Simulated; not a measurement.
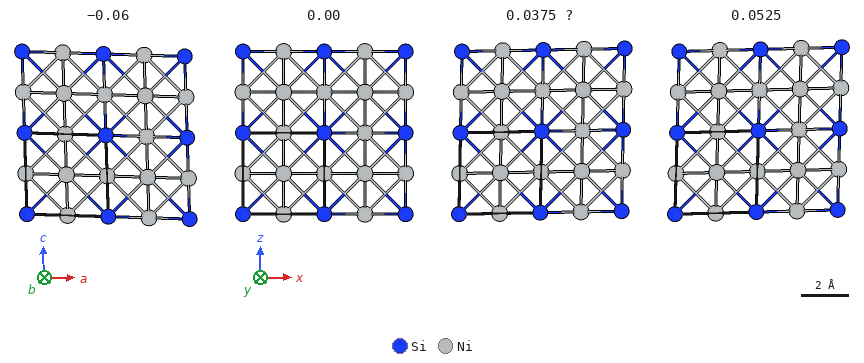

Energy scan for solid SiNi3 (Pm-3m), in which the cell is strained in shear in the xz plane, with the atoms kept at their fractional coordinates. x, y and z are the Cartesian axes of the input. The picture is a ball-and-stick view of the cell of the calculation, repeated 2 × 2 × 2 with one cell outlined, seen along the b axis.

Computed with DFT PBEsol, scalar-relativistic, plane waves, PAW. Set-up: plane-wave cutoff 420 eV; k-point mesh 14 × 14 × 14; occupations gaussian; smearing width 0.15 eV; no spin polarisation. Energies (free energies at the smearing named) are counted from the relaxed crystal.

| engineering shear strain | energy change (meV/atom) |
| --- | --- |
| −0.0600 | 17.4 |
| −0.0300 | 4.3 |
| 0.0000 | 0.0 |
| 0.0075 | 0.3 |
| 0.0150 | 1.1 |
| 0.0225 | 2.4 |
| 0.0375 | ? |
| 0.0450 | 9.7 |
| 0.0525 | 13.3 |

One row is withheld. What is its energy?

A straight line between the two neighbours gives 7.3 meV/atom. A cubic through the four nearest rows (0.0150, 0.0225, 0.0450, 0.0525) gives, with Lagrange weights, (−0.2000)(1.1) + (0.5000)(2.4) + (1.0000)(9.7) + (−0.3000)(13.3) = 6.7 meV/atom. The calculation gives 6.7 meV/atom, so the cubic is right to the digits shown and the straight line 0.6 meV/atom too high, as the curve bends upwards here.

The whole profile:

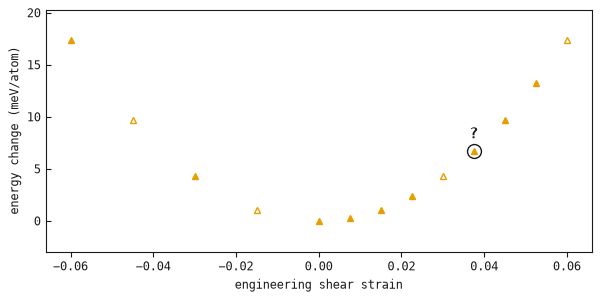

Limits of the set-up: an element that often carries a moment was run without spin polarisation.

Timing: 9 of the runs behind this (PBEsol single point; inputs of 4 atoms) took 14 to 43 s of wall time each (median 33 s), on one thread of Intel Xeon Platinum 8259CL (Skylake/Cascade Lake). Launch command: `dft run input.yaml --threads 1 --pin off --max-ram 2560MiB --backend cpu --events-out ev --progress --plain --runs-dir out`. The hosts were shared, so the times are rough. The program was a development build.
